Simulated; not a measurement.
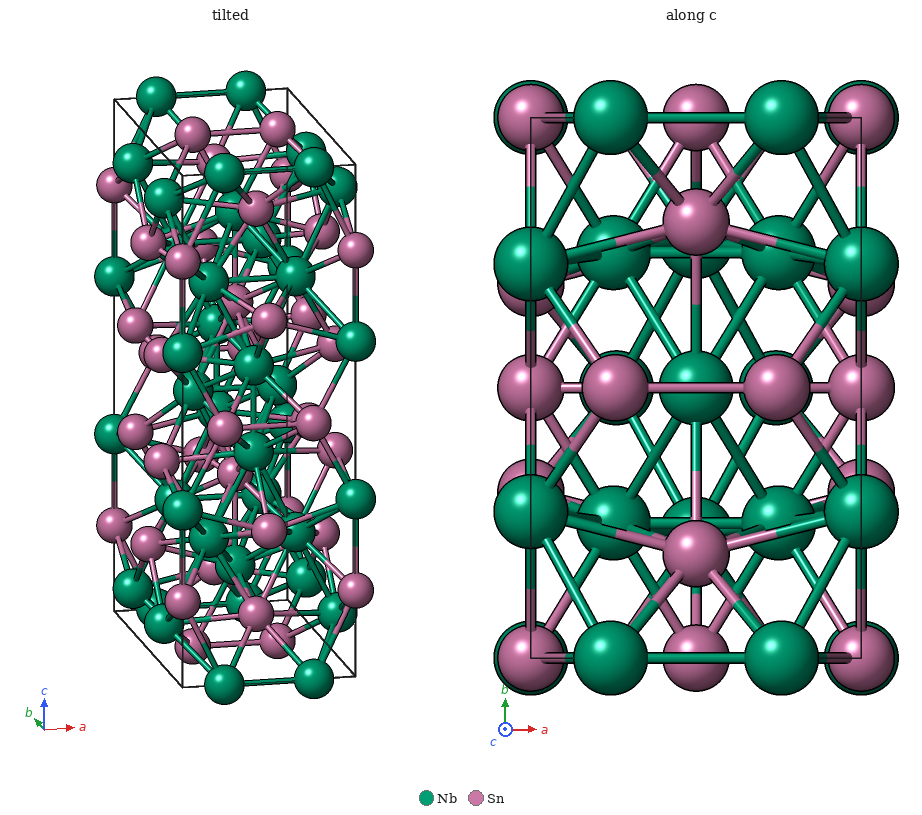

A ball-and-stick rendering, viewed slightly off an axis and along the c axis. One conventional unit cell is framed, with atoms on its boundary repeated. Cell: a = 5.676 Å, b = 9.285 Å, c = 16.928 Å, α = 90.00°, β = 90.00°, γ = 90.00°.

What structure is drawn here?

The solid is Nb$_{6}$Sn$_{5}$. Space group Immm (No. 71), lattice body-centred orthorhombic. Content of the cell: 24 Nb, 20 Sn (Z = 4). Coordination numbers (contacts within bonding distance): Nb 11 to 12 (mean 11.5) and Sn 7 to 9 (mean 7.8).

The cell started as a structure listed in the Materials Project. Earlier steps of the study may have refined or changed the cell and positions. It went into a calculation with the program.

Run time: the PBE single point behind this (22 atoms in its input) needed 7.3 s of wall time on 8 threads of Intel Xeon 6975P-C (Granite Rapids), with a peak memory of 3.7 GiB. The host was shared, so the time is rough. The program was a development build.
